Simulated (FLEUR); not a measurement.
## A series of single points on NdSb

System: NdSb (2 atoms in the cell).
Method: Kohn-Sham DFT of a periodic cell, RPBE, all-electron, spin-polarised (FLEUR MaX-R8.1 (later development tree)).

The 5 runs differ only in the geometry, by an even scaling of the cell at fixed fractional positions. The structure derives from an entry of the Crystallography Open Database.

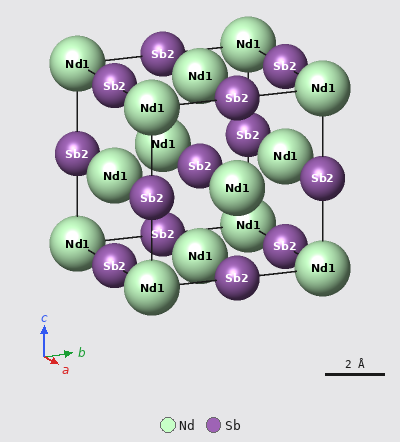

Figure 1. The structure of run 3 (spheres-only view of the cell 4 times as large as that of the calculation, set on its symmetry axes, seen slightly off an axis; atoms are numbered from 1 in the order of the input).

### Input of run 3
```
<?xml version="1.0" encoding="UTF-8" standalone="no"?>
<fleurInput fleurInputVersion="0.39">
   <comment>
      NdSb                                                                                                
   </comment>
   <calculationSetup>
      <cutoffs Kmax="4.1" Gmax="12.7" GmaxXC="12.7" numbands="0"/>
      <scfLoop itmax="60" minDistance="0.00001" maxIterBroyd="15" imix="Anderson" alpha="0.05" precondParam="0.0" spinf="2.0" sdNocoIR="T"/>
      <coreElectrons ctail="T" frcor="F" kcrel="0" coretail_lmax="0"/>
      <xcFunctional name="Rpbe" relativisticCorrections="F"/>
      <magnetism jspins="2"/>
      <soc l_soc="F" theta="0.0" phi="0.0" spav="F"/>
      <expertModes spex="0" secvar="F"/>
      <geometryOptimization l_f="F" forcealpha="1.0" forcemix="BFGS" epsdisp="0.00001" epsforce="0.00001"/>
      <ldaU l_linMix="F" mixParam="0.05" spinf="1.0"/>
   </calculationSetup>
   <cell>
      <bzIntegration valenceElectrons="35.0" mode="hist" fermiSmearingEnergy="0.00183747">
         <kPointListSelection listName="default-1"/>
         <!-- k-points included here -->
         <xi:include xmlns:xi="http://www.w3.org/2001/XInclude" href="kpts.xml"> </xi:include>
      </bzIntegration>
      <!-- symmetry operations included here -->
      <xi:include xmlns:xi="http://www.w3.org/2001/XInclude" href="sym.xml"> </xi:include>
      <bulkLattice scale="1.0000000000">
         <bravaisMatrix>
            <row-1>    0.0000000000000000     5.9885420888573995     5.9885420888573995</row-1>
            <row-2>    5.9885420888573995     0.0000000000000000     5.9885420888573995</row-2>
            <row-3>    5.9885420888573995     5.9885420888573995     0.0000000000000000</row-3>
         </bravaisMatrix>
      </bulkLattice>
   </cell>
   <atomSpecies>
      <species name="Neodymium 3.000" element="Nd" atomicNumber="60">
         <mtSphere radius="2.66" gridPoints="879" logIncrement="0.015"/>
         <atomicCutoffs lmax="11" lnonsphr="8"/>
         <electronConfig flipSpins="F">
            <coreConfig>(1s1/2) (2s1/2) (2p1/2) (2p3/2) (3s1/2) (3p1/2) (3p3/2) (4s1/2) (3d3/2) (3d5/2) (4p1/2) (4p3/2) (4d3/2) (4d5/2)</coreConfig>
            <valenceConfig>(5s1/2) (5p1/2) (5p3/2) (6s1/2) (4f5/2) (4f7/2)</valenceConfig>
            <stateOccupation state="(4f5/2)" spinUp="1.2142857142857" spinDown="0.5"/>
            <stateOccupation state="(4f7/2)" spinUp="2.2857142857143" spinDown="0.0"/>
         </electronConfig>
         <energyParameters s="6" p="5" d="5" f="4"/>
         <lo type="SCLO" l="0" n="5" eDeriv="0"/>
         <lo type="HELO" l="1" n="6" eDeriv="0"/>
         <lo type="HELO" l="1" n="6" eDeriv="1"/>
         <lo type="SCLO" l="2" n="5" eDeriv="2"/>
         <lo type="SCLO" l="3" n="4" eDeriv="2"/>
      </species>
      <species name="Antimony (Sb)" element="Sb" atomicNumber="51">
         <mtSphere radius="2.55" gridPoints="879" logIncrement="0.015"/>
         <atomicCutoffs lmax="11" lnonsphr="8"/>
         <electronConfig flipSpins="F">
            <coreConfig>(1s1/2) (2s1/2) (2p1/2) (2p3/2) (3s1/2) (3p1/2) (3p3/2) (4s1/2) (3d3/2) (3d5/2)</coreConfig>
            <valenceConfig>(4p1/2) (4p3/2) (5s1/2) (4d3/2) (4d5/2) (5p1/2) (5p3/2)</valenceConfig>
            <stateOccupation state="(5p1/2)" spinUp="0.500000" spinDown="0.500000"/>
            <stateOccupation state="(5p3/2)" spinUp="1.000000" spinDown="1.000000"/>
         </electronConfig>
         <energyParameters s="5" p="5" d="5" f="4"/>
         <lo type="SCLO" l="1" n="4" eDeriv="0"/>
         <lo type="SCLO" l="1" n="4" eDeriv="1"/>
         <lo type="SCLO" l="2" n="4" eDeriv="0"/>
         <lo type="SCLO" l="2" n="4" eDeriv="1"/>
         <lo type="SCLO" l="0" n="5" eDeriv="2"/>
         <lo type="SCLO" l="3" n="4" eDeriv="2"/>
      </species>
   </atomSpecies>
   <atomGroups>
      <atomGroup species="Neodymium 3.000">
         <relPos label="                   1">.0000000000 .0000000000 .0000000000</relPos>
         <force calculate="T" relaxXYZ="TTT"/>
      </atomGroup>
      <atomGroup species="Antimony (Sb)">
         <relPos label="                   2">1.000/2.000 1.000/2.000 1.000/2.000</relPos>
         <force calculate="T" relaxXYZ="TTT"/>
      </atomGroup>
   </atomGroups>
   <output dos="F" band="F" slice="F">
      <checks vchk="F" cdinf="F"/>
      <bandDOS minEnergy="-.5*Htr" maxEnergy="0.5*Htr" sigma="0.015" storeEVData="T"/>
      <vacuumDOS vacdos="F" integ="F" star="F" nstars="0" locx1="0.0" locy1="0.0" locx2="0.0" locy2="0.0" nstm="0" tworkf="0.0"/>
      <unfoldingBand unfoldBand="F" supercellX="1" supercellY="1" supercellZ="1"/>
      <plotting iplot="0" polar="F">
         <plot TwoD="T" vec1="  1.0  0.0  0.0" vec2="  0.0  1.0  0.0" vec3="  0.0  0.0  1.0" zero="  0.0  0.0  0.0" file="plot"/>
      </plotting>
      <chargeDensitySlicing numkpt="0" minEigenval="0.0" maxEigenval="0.0" nnne="0" pallst="F"/>
      <specialOutput eonly="F"/>
      <moessbauerParams electricFieldGradient="T" isomerShift="T" coreHyperfine="T" valenceHyperfine="T"/>
      <magneticCircularDichroism mcd="F" energyLo="-10.0" energyUp="0.0"/>
   </output>
  <!-- We include the file relax.xml here to enable relaxations (see documentation) -->
  <xi:include xmlns:xi="http://www.w3.org/2001/XInclude" href="relax.xml"> <xi:fallback/> </xi:include>
</fleurInput>
```

Command:
```bash
inpgen -f crystal.txt -profile fastHighL; fleur_MPI
```

Lattice vectors (Å) and fractional positions of run 3:
```
   0.000000    3.169000    3.169000
   3.169000    0.000000    3.169000
   3.169000    3.169000    0.000000
Nd  0.000000  0.000000  0.000000
Sb  0.500000  0.500000  0.500000
```

Run 2 has the same physical settings and fractional positions; its lattice vectors (Å) are:
```
   0.000000    3.126170    3.126170
   3.126170    0.000000    3.126170
   3.126170    3.126170    0.000000
```

### Results, with one run withheld

```csv
run,volume per atom (Å³),"free energy per atom, from the lowest run given (meV)"
1,29.915,80.43
2,30.552,?
3,31.825,21.47
4,33.098,3.68
5,33.734,0.00
```

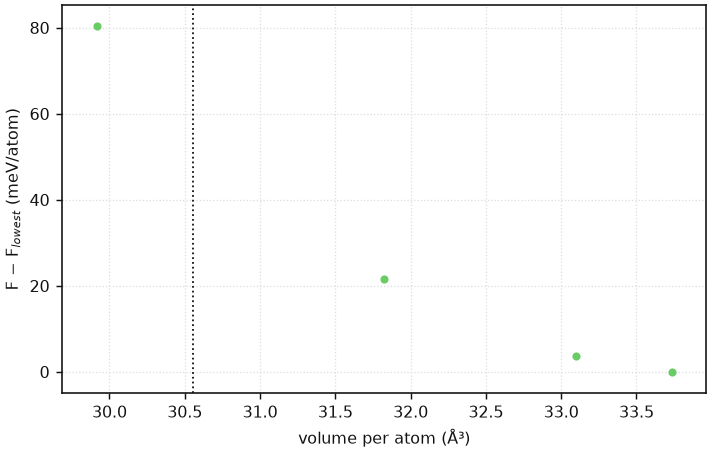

Figure 2. Free energy per atom of the runs given; the dotted line marks run 2.

Estimate the energy of run 2 from the others.

A quadratic polynomial in V^(−2/3) (the Birch–Murnaghan form), fitted to the 4 runs given, misses them by at most 0.04 meV per atom. With x = V^(−2/3) − 0.09903 Å⁻², it reads F = 16.537 + 8497.4 x + 1.0505e+06 x² (meV per atom). At run 2 it gives 55.91 meV per atom, and the run itself gives 55.84. The fit has no minimum inside this range.

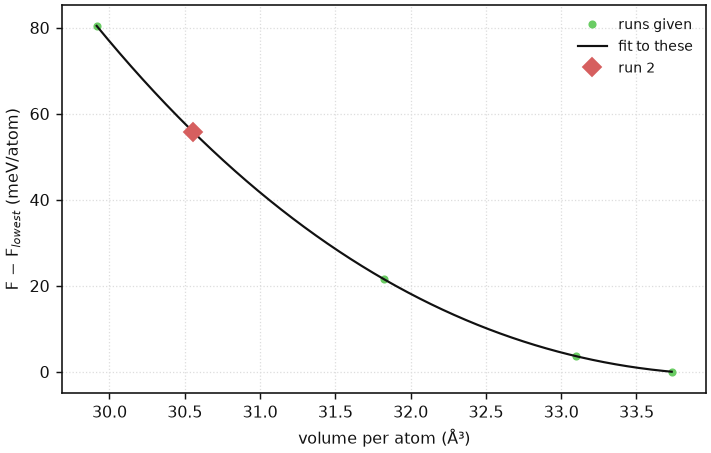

Figure 3. The fit and the withheld run.

### Output (run 2)
```
Welcome to FLEUR        (www.flapw.de)
      MaX-Release 8.1          (www.max-centre.eu)

 ========== k-point set info ==========
 Selected k-point list: default-1
 k-point list type: mesh
 7 x 7 x 7
 Number of k points: 20

 ------------Calculation Setup---------------------------
 Number of MPI-tasks      :            1
 Number of PE/node        :            1
 Number of OMP-threads    :            1
 Most efficient MPI parallelization for:
           1           2           4           5          10          20
 Additional eigenvalue parallelization possible
 Number of basis functions:          615
 Approximate size of matrices (H+S) per k-point:         0.006 GB
 --------------------------------------------------------

 Iteration:     1   Distance:      54.56331699 me/bohr^3

 Iteration:     2   Distance:      21.84345710 me/bohr^3

 Iteration:     3   Distance:       8.38733274 me/bohr^3

 Iteration:     4   Distance:      10.03743191 me/bohr^3

 Iteration:     5   Distance:       9.01487042 me/bohr^3

 Iteration:     6   Distance:      12.58980693 me/bohr^3

 Iteration:     7   Distance:       9.86854185 me/bohr^3

 Iteration:     8   Distance:       2.46228666 me/bohr^3

 Iteration:     9   Distance:       5.76088007 me/bohr^3

 Iteration:    10   Distance:       1.65663421 me/bohr^3

 Iteration:    11   Distance:       1.32071220 me/bohr^3

 Iteration:    12   Distance:       1.30089952 me/bohr^3

 Iteration:    13   Distance:       1.27253411 me/bohr^3

 Iteration:    14   Distance:       0.89081194 me/bohr^3

 Iteration:    15   Distance:       0.96577162 me/bohr^3

 Iteration:    16   Distance:       0.99065600 me/bohr^3

 Iteration:    17   Distance:       0.97753479 me/bohr^3

 Iteration:    18   Distance:       0.73331503 me/bohr^3

 Iteration:    19   Distance:       0.39307344 me/bohr^3

 Iteration:    20   Distance:       0.44993373 me/bohr^3

 Iteration:    21   Distance:       0.26562653 me/bohr^3

 Iteration:    22   Distance:       1.18618539 me/bohr^3

 Iteration:    23   Distance:       0.44456257 me/bohr^3

 Iteration:    24   Distance:       0.37025245 me/bohr^3

 Iteration:    25   Distance:       0.24681639 me/bohr^3

 Iteration:    26   Distance:       0.24969062 me/bohr^3

 Iteration:    27   Distance:       0.02468643 me/bohr^3

 Iteration:    28   Distance:       0.02330802 me/bohr^3

 Iteration:    29   Distance:       0.02214712 me/bohr^3

 Iteration:    30   Distance:       0.02555615 me/bohr^3

 Iteration:    31   Distance:       0.00488870 me/bohr^3

 Iteration:    32   Distance:       0.00355261 me/bohr^3

 Iteration:    33   Distance:       0.00099570 me/bohr^3

 Iteration:    34   Distance:       0.00160307 me/bohr^3

 Iteration:    35   Distance:       0.00203894 me/bohr^3

 Iteration:    36   Distance:       0.00150772 me/bohr^3

 Iteration:    37   Distance:       0.00092762 me/bohr^3

 Iteration:    38   Distance:       0.00090643 me/bohr^3

 Iteration:    39   Distance:       0.00050488 me/bohr^3

 Iteration:    40   Distance:       0.00013861 me/bohr^3

 Iteration:    41   Distance:       0.00012600 me/bohr^3

 Iteration:    42   Distance:       0.00000617 me/bohr^3

 ********************************************************************
 Run finished successfully
 Stop message:
   all done
 ********************************************************************
```

Time and hardware: 5 timed runs behind this (RPBE equation of state; inputs of 2 atoms) needed 2.5 to 3.7 min of wall time each (median 2.8 min), on one thread of Intel Xeon Platinum 8375C (Ice Lake). The hosts were shared with other jobs, which can slow a run.
